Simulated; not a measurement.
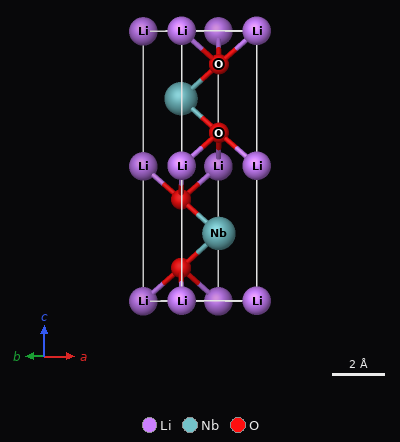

*The structure as given in the input (ball-and-stick view of the cell of the calculation, seen at an oblique angle).*

LiNbO$_{2}$: band-structure calculation

- system: LiNbO$_{2}$ (P6₃/mmc, 8 atoms in the cell)
- method: DFT, PBE, plane waves, PAW, no spin polarisation

The structure derives from a Materials Project entry. The geometry comes from this level: r2SCAN. Figures and captions count atoms from 1; the log counts them from 0 in places.

### The program's output
```
scf.n_extra_bands = 6 over 28 filled bands (N_el = 56.0): the run solves 34 bands
Engine: dft, x86_64-unknown-linux-gnu
Pseudopotentials: kind: paw
Pseudopotential: Li, paw, valence charge 3, recommended cutoff 420 eV (normal), Li.paw
Pseudopotential: Nb, paw, valence charge 13, recommended cutoff 420 eV (normal), Nb.paw
Pseudopotential: O, paw, valence charge 6, recommended cutoff 420 eV (normal), O.paw
Functional definition: PBE
  parameter kappa = 0.804
  parameter beta = 0.06672455060314922
  exchange = pbe_x(kappa = kappa, mu = beta*pi^2/3)
  correlation = pbe_c(beta = beta)
Crystal: 8 atoms, lattice volume = 76.172 Å³
Basis set: ecut = 420 eV, 1463 PW (Γ), exchange–correlation on 40×40×144 points (8 copies of the dense FFT grid, shifted against one another)
Bands: 34, of which v1, the nominal top of the filled ones, is band 28 counted from 1 (27 counted from 0)
Symmetry: 24 space group operations
Space group: P63/mmc (ITA 194), of the structure as read, at distance tolerance 4.2e-5 Å
k-points: 57 of 576
Non-local potential: Li, projectors of the file, l = 0: 3, l = 1: 2, l = 2: 1
Non-local potential: Nb, projectors of the file, l = 0: 3, l = 1: 2, l = 2: 2, l = 3: 1
Non-local potential: O, projectors of the file, l = 0: 2, l = 1: 2, l = 2: 1
PAW form: soft (Blöchl's): semilocal exchange-correlation on the pseudo side does not see the compensation charge
PAW one-centre angular grid: Li, 110 points (default); XC on 64 Gauss nodes
PAW one-centre angular grid: Nb, 590 points (default); XC on 64 Gauss nodes
PAW one-centre angular grid: O, 110 points (default); XC on 64 Gauss nodes
Initial density: superposition of atomic densities (neutral atoms: chi_scale 0, normalization atom), corrected by the library's trained network
Initial wavefunctions: pseudopotential atomic-orbital guess
Functional: x = pbe(κ = 0.804, μ = 0.2195149727645171), c = pbe(β = 0.06672455060314922)
SCF iter   1: F=—  HF=-11792.915598 eV  |F-HF|=—  |Δ(HF+E_count)|=         —  Δρ=9.44e-3  dr2=3.58e-2  ethr=1.77e-3  ⟨swp⟩=6.3  Hψ=8387  notcnv=0
preconditioner: auto → Resta (q_TF=auto, 2.592 Å⁻¹)  ε∞=6.2  [insulator: Δε(μ)=1.695 eV  Ē_g=11.198 eV  σ=0.020 eV  W_gap=1.00  n_scr=26 (ndim 8)  ℏωp=25.5 eV  f_vac=0.000  D(μ)=0.00/eV (n_scr^D=0)  ε∞_Penn≈6.2]
SCF iter   2: F=—  HF=-11792.913441 eV  |F-HF|=—  |Δ(HF+E_count)|=   2.16e-3  Δρ=4.71e-3  dr2=6.80e-3  ethr=6.39e-5  ⟨swp⟩=2.5  Hψ=3227  notcnv=0  defer=107
SCF iter   3: F=—  HF=-11792.914797 eV  |F-HF|=—  |Δ(HF+E_count)|=   1.36e-3  Δρ=1.86e-3  dr2=1.59e-3  ethr=1.21e-5  ⟨swp⟩=2.1  Hψ=2904  notcnv=0  defer=107
SCF iter   4: F=—  HF=-11792.915118 eV  |F-HF|=—  |Δ(HF+E_count)|=   3.22e-4  Δρ=3.76e-4  dr2=6.20e-5  ethr=2.85e-6  ⟨swp⟩=2.1  Hψ=2563  notcnv=0  defer=107
SCF iter   5: F=—  HF=-11792.914988 eV  |F-HF|=—  |Δ(HF+E_count)|=   1.30e-4  Δρ=6.31e-5  dr2=2.20e-6  ethr=1.11e-7  ⟨swp⟩=2.0  Hψ=2735  notcnv=0  defer=107
SCF iter   6: F=-11792.914990 eV  HF=-11792.914990 eV  |F-HF|=2.14e-8  |Δ(HF+E_count)|=   1.55e-6  Δρ=1.17e-5  dr2=8.58e-8  ethr=1.79e-10  ⟨swp⟩=10.0  Hψ=13430  notcnv=0
SCF 1 converged in 6 iterations: F = -11792.914990 eV  dr2 = 8.58e-8
  greatest PAW one-centre occupation: 1.000 electrons in one spin orbital (limit 2), on the Li atom at site 1 (counted from 0), in its partial waves of l = 0
```

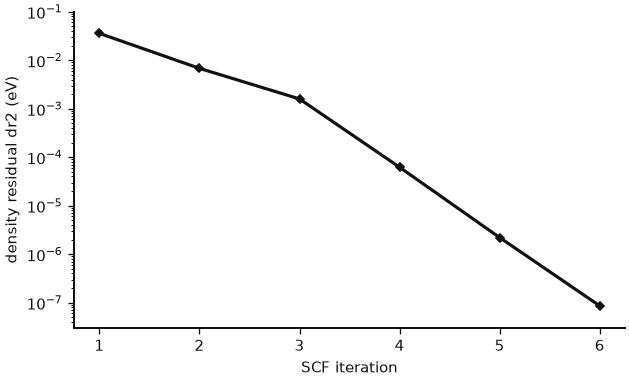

*Convergence of the self-consistent field: density residual dr2 against the SCF iteration.*

The residual falls at every step.

```
NSCF: frozen V_eff on 93 k-points
SCF converged after 6 iterations
Free energy (F): -11792.914990 eV
Harris-Foulkes:  -11792.914990 eV  (|F-HF|=2.14e-8)
Internal energy: -11792.914990 eV  (E = F + TS)
E sigma→0 (E₀):  -11792.914990 eV
Fermi energy:    14.364255 eV
--- Per-component energies (eV) ---
  E_band       = -325.907926
  E_kinetic    = 1544.284248
  E_local      = -3237.179206  (includes V_loc(G=0)·N_el)
  E_nonlocal   = 361.147332
  E_hartree    = 1112.577540
  E_xc         = -673.155663
  E_vxc        = -837.652091  (∫ρ·V_xc dr)
  E_paw        = -6820.097946  (= ΣΔE_a)
  E_vpaw       = -381.668040  (= ΣTr[D̂ρ^β])
  E_aug_tail   = 0.009897  (compensation charges beyond the density's cutoff)
  E_ewald      = -4080.501192
  E_smearing   = -0.000000  (= −TS)
  E_closure    = -0.000000  (closes the sum)
  Σ components = -11792.914990   (vs F -11792.914990, Δ=0.00e0)
--- Forces (eV/Å), atoms counted from 1 ---
  atom   1  Li    -0.00000000    -0.00000000     0.00000000
  atom   2  Li     0.00000000     0.00000000     0.00000000
  atom   3  Nb     0.00000000    -0.00000000     0.00000000
  atom   4  Nb    -0.00000000     0.00000000     0.00000000
  atom   5  O     -0.00000000     0.00000000    -0.13327852
  atom   6  O     -0.00000000     0.00000000     0.13327852
  atom   7  O      0.00000000    -0.00000000    -0.13327852
  atom   8  O      0.00000000    -0.00000000     0.13327852
  max |Σ_I F_I| component: 2.78e-17 eV/Å
--- Stress (GPa, compression-positive) ---
        3.980808      -0.000000       0.000000
       -0.000000       3.980808       0.000000
        0.000000       0.000000       3.851919
  P = ⅓ Tr σ = 3.9378 GPa (39.378 kbar)
--- Band table (eV; the first three rows and the last of 57) ---
  k-point 0: bands = ["-42.2470", "-42.2469", "-32.3176", "-32.3173", "-18.6426", "-18.6415", "-17.6951", "-17.6951", "-17.6951", "-17.6951", "-6.9097", "-6.7218", "-5.7093", "-5.4693", "5.5369", "6.4757", "8.3035", "8.4395", "8.4395", "8.4799", "8.4799", "9.1426", "9.1426", "9.2253", "9.2253", "9.9029", "13.1207", "13.5518", "15.2117", "15.2117", "15.2960", "15.2960", "16.5474", "16.5474"]
  k-point 1: bands = ["-42.2470", "-42.2470", "-32.3176", "-32.3173", "-18.6425", "-18.6417", "-17.6951", "-17.6951", "-17.6951", "-17.6951", "-6.8861", "-6.7543", "-5.6693", "-5.5007", "5.6356", "6.2721", "8.4448", "8.4448", "8.4733", "8.4733", "8.5864", "9.1549", "9.1549", "9.2136", "9.2136", "9.6834", "13.2097", "13.5086", "15.2241", "15.2241", "15.2837", "15.2837", "16.5610", "16.5610"]
  k-point 2: bands = ["-42.2470", "-42.2470", "-32.3174", "-32.3174", "-18.6421", "-18.6421", "-17.6951", "-17.6951", "-17.6951", "-17.6951", "-6.8245", "-6.8245", "-5.5808", "-5.5808", "5.9103", "5.9103", "8.4586", "8.4586", "8.4586", "8.4586", "9.1594", "9.1594", "9.1848", "9.1848", "9.1848", "9.1848", "13.3810", "13.3810", "15.2539", "15.2539", "15.2539", "15.2539", "16.5941", "16.5941"]
  k-point 56: bands = ["-42.0273", "-42.0273", "-32.2875", "-32.2875", "-18.7863", "-18.7863", "-18.5431", "-18.5431", "-18.2014", "-18.2014", "-5.9881", "-5.9881", "-5.4956", "-5.4956", "5.9453", "5.9453", "7.0541", "7.0541", "7.3370", "7.3370", "7.8137", "7.8137", "8.7251", "8.7251", "8.7499", "8.7499", "12.9707", "12.9707", "15.6917", "15.6917", "17.5614", "17.5614", "17.7547", "17.7547"]
```

### File rho_z.tsv
```
# z_ang	rho[e/angstrom^3]
# format = dft-planar-average/11
# lattice	2.903235023	0.000000000	0.000000000
# lattice	-1.451617512	2.514275283	0.000000000
# lattice	0.000000000	0.000000000	10.435246933
# sites	8
# site	3	0.000000000	0.000000000	0.000000000
# site	3	0.000000000	0.000000000	5.217623466
# site	41	-0.000000000	1.676183522	7.826435199
# site	41	1.451617512	0.838091761	2.608811733
# site	8	-0.000000000	1.676183522	1.285410965
# site	8	-0.000000000	1.676183522	3.932212501
# site	8	1.451617512	0.838091761	6.503034432
# site	8	1.451617512	0.838091761	9.149835967
0.000000	5.272036e-1
0.144934	4.556104e-1
0.289868	3.087278e-1
0.434802	2.136150e-1
0.579736	2.319035e-1
0.724670	3.487842e-1
0.869604	5.427186e-1
1.014538	7.686270e-1
1.159472	9.422901e-1
1.304406	1.006476e0
1.449340	9.537664e-1
1.594274	8.198204e-1
1.739208	6.919298e-1
1.884142	6.696889e-1
2.029076	7.855626e-1
2.174010	9.918263e-1
2.318944	1.201785e0
2.463878	1.342120e0
2.608812	1.388565e0
2.753746	1.342120e0
2.898680	1.201785e0
3.043614	9.918263e-1
3.188548	7.855626e-1
3.333482	6.696889e-1
3.478416	6.919298e-1
3.623350	8.198204e-1
3.768284	9.537664e-1
3.913218	1.006476e0
4.058152	9.422901e-1
4.203086	7.686270e-1
4.348020	5.427186e-1
4.492954	3.487842e-1
4.637888	2.319035e-1
4.782822	2.136150e-1
4.927755	3.087278e-1
5.072689	4.556104e-1
5.217623	5.272036e-1
5.362557	4.556104e-1
5.507491	3.087278e-1
5.652425	2.136150e-1
5.797359	2.319035e-1
5.942293	3.487842e-1
6.087227	5.427186e-1
6.232161	7.686270e-1
6.377095	9.422901e-1
6.522029	1.006476e0
6.666963	9.537664e-1
6.811897	8.198204e-1
6.956831	6.919298e-1
7.101765	6.696889e-1
7.246699	7.855626e-1
7.391633	9.918263e-1
7.536567	1.201785e0
7.681501	1.342120e0
7.826435	1.388565e0
7.971369	1.342120e0
8.116303	1.201785e0
8.261237	9.918263e-1
8.406171	7.855626e-1
8.551105	6.696889e-1
8.696039	6.919298e-1
8.840973	8.198204e-1
8.985907	9.537664e-1
9.130841	1.006476e0
9.275775	9.422901e-1
9.420709	7.686270e-1
9.565643	5.427186e-1
9.710577	3.487842e-1
9.855511	2.319035e-1
10.000445	2.136150e-1
10.145379	3.087278e-1
10.290313	4.556104e-1
```

### File v_z.tsv
```
# z_ang	v_es[eV]	v_tot[eV]
# format = dft-planar-average/11
# xc	pbe
# density_cutoff_ev	1680
# datasets	Li=:simpson_from_first_knot:soft	Nb=:simpson_from_first_knot:soft	O=:simpson_from_first_knot:soft
# lattice	2.903235023	0.000000000	0.000000000
# lattice	-1.451617512	2.514275283	0.000000000
# lattice	0.000000000	0.000000000	10.435246933
# sites	8
# site	3	0.000000000	0.000000000	0.000000000
# site	3	0.000000000	0.000000000	5.217623466
# site	41	-0.000000000	1.676183522	7.826435199
# site	41	1.451617512	0.838091761	2.608811733
# site	8	-0.000000000	1.676183522	1.285410965
# site	8	-0.000000000	1.676183522	3.932212501
# site	8	1.451617512	0.838091761	6.503034432
# site	8	1.451617512	0.838091761	9.149835967
0.000000	8.867014e0	1.400960e0
0.144934	9.254193e0	1.685748e0
0.289868	1.023788e1	2.445467e0
0.434802	1.147448e1	3.412057e0
0.579736	1.240807e1	3.761761e0
0.724670	1.177090e1	2.180151e0
0.869604	9.991407e0	-6.896749e-1
1.014538	8.143256e0	-3.442864e0
1.159472	6.534850e0	-5.670327e0
1.304406	5.542959e0	-7.018193e0
1.449340	5.207367e0	-7.455628e0
1.594274	5.170197e0	-7.489085e0
1.739208	4.637939e0	-8.040241e0
1.884142	3.202920e0	-9.671230e0
2.029076	1.876986e-1	-1.313203e1
2.174010	-3.923524e0	-1.791587e1
2.318944	-7.492559e0	-2.214234e1
2.463878	-9.914235e0	-2.503009e1
2.608812	-1.075010e1	-2.603376e1
2.753746	-9.914235e0	-2.503009e1
2.898680	-7.492559e0	-2.214234e1
3.043614	-3.923524e0	-1.791587e1
3.188548	1.876986e-1	-1.313203e1
3.333482	3.202920e0	-9.671230e0
3.478416	4.637939e0	-8.040241e0
3.623350	5.170197e0	-7.489085e0
3.768284	5.207367e0	-7.455628e0
3.913218	5.542959e0	-7.018193e0
4.058152	6.534850e0	-5.670327e0
4.203086	8.143256e0	-3.442864e0
4.348020	9.991407e0	-6.896749e-1
4.492954	1.177090e1	2.180151e0
4.637888	1.240807e1	3.761761e0
4.782822	1.147448e1	3.412057e0
4.927755	1.023788e1	2.445467e0
5.072689	9.254193e0	1.685748e0
5.217623	8.867014e0	1.400960e0
5.362557	9.254193e0	1.685748e0
5.507491	1.023788e1	2.445467e0
5.652425	1.147448e1	3.412057e0
5.797359	1.240807e1	3.761761e0
5.942293	1.177090e1	2.180151e0
6.087227	9.991407e0	-6.896749e-1
6.232161	8.143256e0	-3.442864e0
6.377095	6.534850e0	-5.670327e0
6.522029	5.542959e0	-7.018193e0
6.666963	5.207367e0	-7.455628e0
6.811897	5.170197e0	-7.489085e0
6.956831	4.637939e0	-8.040241e0
7.101765	3.202920e0	-9.671230e0
7.246699	1.876986e-1	-1.313203e1
7.391633	-3.923524e0	-1.791587e1
7.536567	-7.492559e0	-2.214234e1
7.681501	-9.914235e0	-2.503009e1
7.826435	-1.075010e1	-2.603376e1
7.971369	-9.914235e0	-2.503009e1
8.116303	-7.492559e0	-2.214234e1
8.261237	-3.923524e0	-1.791587e1
8.406171	1.876986e-1	-1.313203e1
8.551105	3.202920e0	-9.671230e0
8.696039	4.637939e0	-8.040241e0
8.840973	5.170197e0	-7.489085e0
8.985907	5.207367e0	-7.455628e0
9.130841	5.542959e0	-7.018193e0
9.275775	6.534850e0	-5.670327e0
9.420709	8.143256e0	-3.442864e0
9.565643	9.991407e0	-6.896749e-1
9.710577	1.177090e1	2.180151e0
9.855511	1.240807e1	3.761761e0
10.000445	1.147448e1	3.412057e0
10.145379	1.023788e1	2.445467e0
10.290313	9.254193e0	1.685748e0
```

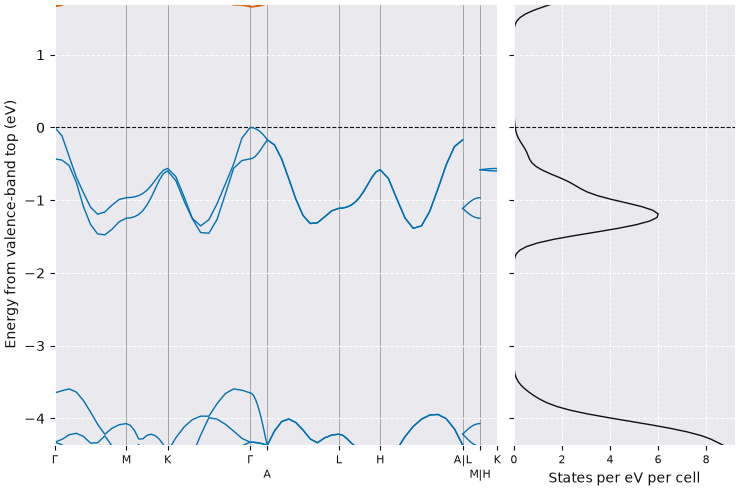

*Band structure along Γ–M–K–Γ–A–L–H–A|L–M|H–K and density of states (the curve is built from the levels of the k mesh with Gaussians 0.3 eV wide, which also blur the band edges), with energies from the valence-band top.*

There is a gap of 1.66 eV on this path, direct, at Γ.

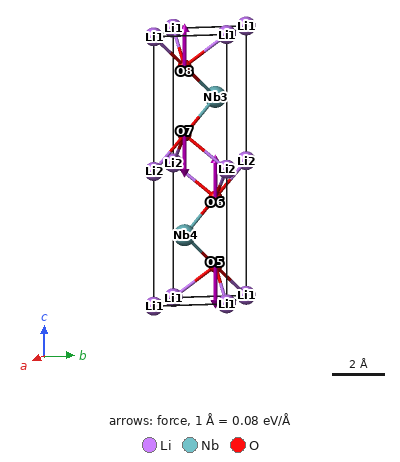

*Forces on the atoms as pink arrows (ball-and-stick view of the cell of the calculation, seen slightly off an axis; atoms are numbered from 1 in the order of the input).*

The largest act on all 4 O atoms (0.13 eV/Å). The geometry is not a stationary point of this energy.

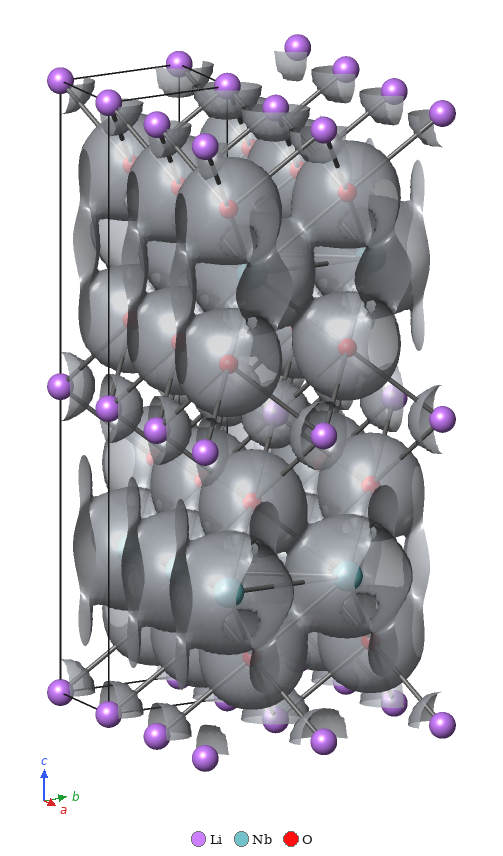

*Isosurface of the valence electron density at 0.5 e/Å³ (grey), seen at an oblique angle. Sticks mark near contacts. The outline is the cell set on symmetry axes.*

At this value the density is joined into sheets; it holds about 80 % of the electrons treated as valence (semicore included). It is pinched off along the Li–O (2.11 Å) and Nb–Nb (2.90 Å) contacts. On the grid the lowest density along these lines, outside the cores, is 0.19 e/Å³ (Li–O, 2.11 Å), 0.6 e/Å³ (Nb–O, 2.14 Å) and 0.29 e/Å³ (Nb–Nb, 2.90 Å). The plotted fields are those of the smooth pseudo-waves, so they aren't physical inside the PAW spheres.

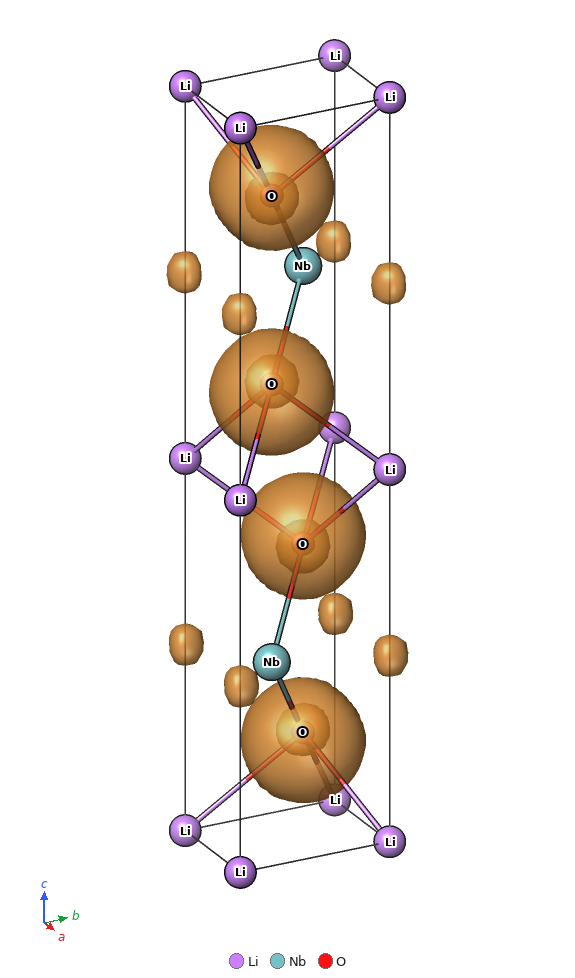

*Isosurface of the electron localisation function at 0.7 (orange), seen slightly off an axis. Core shells and regions of very low density are left out. Sticks mark near contacts. The outline is the cell set on symmetry axes.*

Along the contacts the grid gives the following. Li–O (2.11 Å): the ELF is about 0.45 at the midpoint. Nb–O (2.14 Å): the ELF peaks at about 0.80 in the valence shell of O, 0.6 Å from its nucleus, and drops to about 0.20 between the two atoms.

The run was set up as follows.

### Input file
```yaml
crystal:
  lattice:
    - [2.9032350233, 0.0, 0.0]
    - [-1.4516175117, 2.5142752834, 0.0]
    - [0.0, 0.0, 10.4352469325]
  atoms:
    - { symbol: Li, position: [0.0, 0.0, 0.0] }
    - { symbol: Li, position: [0.0, 0.0, 0.5] }
    - { symbol: Nb, position: [0.3333333333, 0.6666666667, 0.75] }
    - { symbol: Nb, position: [0.6666666667, 0.3333333333, 0.25] }
    - { symbol: O, position: [0.3333333333, 0.6666666667, 0.1231797363] }
    - { symbol: O, position: [0.3333333333, 0.6666666667, 0.3768202637] }
    - { symbol: O, position: [0.6666666667, 0.3333333333, 0.6231797363] }
    - { symbol: O, position: [0.6666666667, 0.3333333333, 0.8768202637] }
kpoints:
  mp_grid: { grid: [12, 12, 4] }
  band_path:
    path:
      - [[0.0, 0.0, 0.0], [0.5, -3.125897881611e-17, 3.306862371653e-34], [0.3333333333333, 0.3333333333333, 9.332142041874e-34], [0.0, 0.0, 0.0], [-1.993497023408e-51, 5.976936906124e-51, 0.5], [0.5, -3.125897881611e-17, 0.5], [0.3333333333333, 0.3333333333333, 0.5], [-1.993497023408e-51, 5.976936906124e-51, 0.5]]
      - [[0.5, -3.125897881611e-17, 0.5], [0.5, -3.125897881611e-17, 3.306862371653e-34]]
      - [[0.3333333333333, 0.3333333333333, 0.5], [0.3333333333333, 0.3333333333333, 9.332142041874e-34]]
    npoints: 10
hamiltonian:
  xc: pbe
scf:
  occupations: { method: fermi_dirac, width: 0.02 }
  n_extra_bands: 6
output:
  forces: true
  stress: true
  eigenvalues: true
  write_density: true
  write_potential: true
  elf: true
  volumetric_format: npy
```

Launched with:
```bash
dft run input.yaml --threads 4 --pin off --max-ram 7372MiB --backend cpu --events-out ev --progress --plain --runs-dir out
```

### Key numbers

| quantity | value |
| --- | --- |
| outcome | converged |
| space group (tolerance 0.01 Å) | P6₃/mmc (194) |
| electrons treated | 56 |
| free energy | −11792.9150 eV |
| Fermi energy | 14.364 eV |
| gap on the k-point mesh | 1.66 eV |
| pressure | 3.94 GPa |
| largest force (length of the vector) | 0.133 eV/Å |
| hardware | 4 threads of Intel Xeon (Granite Rapids), 12 GiB of memory available, shared host |
| wall time | 2.8 s (CPU time 10 s) |
| peak memory | 0.54 GiB |
